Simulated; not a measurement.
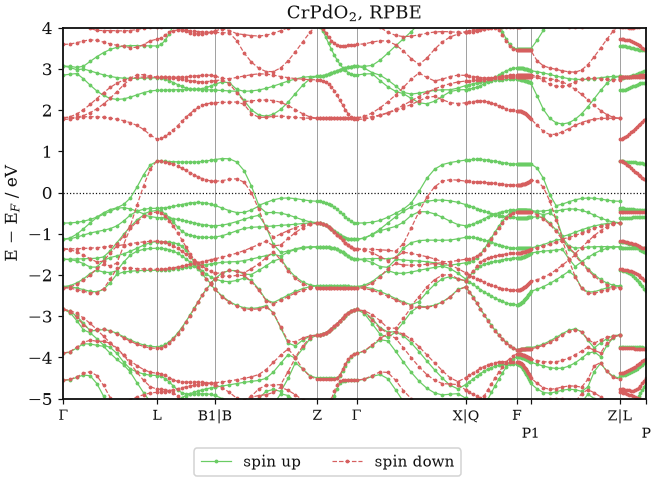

Write a caption that states what the plot shows.

Band structure of CrPdO2, space group R-3m (No. 166), 4 atoms in the primitive cell (a = 2.944 Å, c = 18.058 Å (hexagonal axes)). RPBE, built-in PAW, collinear spin, ferromagnetic start, no spin-orbit coupling, 10×10×10 k mesh, 420 eV cutoff, Fermi-Dirac smearing of 0.05 eV. Energies are counted from the Fermi level.

A metal: 1 spin-up and 1 spin-down bands cross the Fermi level along this path. Bands cross the Fermi level on Γ–L, B–Z, Γ–X and P1–Z, and not on L–B1, Z–Γ, Q–F, F–P1 and L–P. At P the nearest levels lie 0.44 eV below and 0.29 eV above the Fermi level.

The run ends ferromagnetic, with 2.82 μB a cell. A cell with one magnetic atom can't hold antiferromagnetic order, which such compounds often take. Semilocal functionals often make such compounds metallic where correlation or magnetic order opens a gap, which also shifts bond lengths. The PAW data sets were made with another functional. The k mesh is thin for a metal, so its Fermi level is uncertain. The cell is at 9 GPa in this functional. The cell is a database's computed one. In reduced coordinates of the cell that was run, L is (0.5, 0, 0), B1 is (0.5, 0.18, −0.18), B is (0.82, 0.5, 0.18), Z is (0.5, 0.5, 0.5), X is (0.34, 0, −0.34), Q is (0.66, 0.34, 0), F is (0.5, 0.5, 0), P1 is (0.66, 0.66, 0.18) and P is (0.82, 0.34, 0.34).

The RPBE band structure behind this (4 atoms in its input) needed 16 s on 2 threads of Intel Xeon Platinum 8375C (Ice Lake), with a peak memory of 0.58 GiB. Command: `dft run input.yaml --threads 2 --pin off --max-ram 5632MiB --backend cpu --events-out ev --progress --plain --runs-dir out`. The host was shared, and the program was a development build.
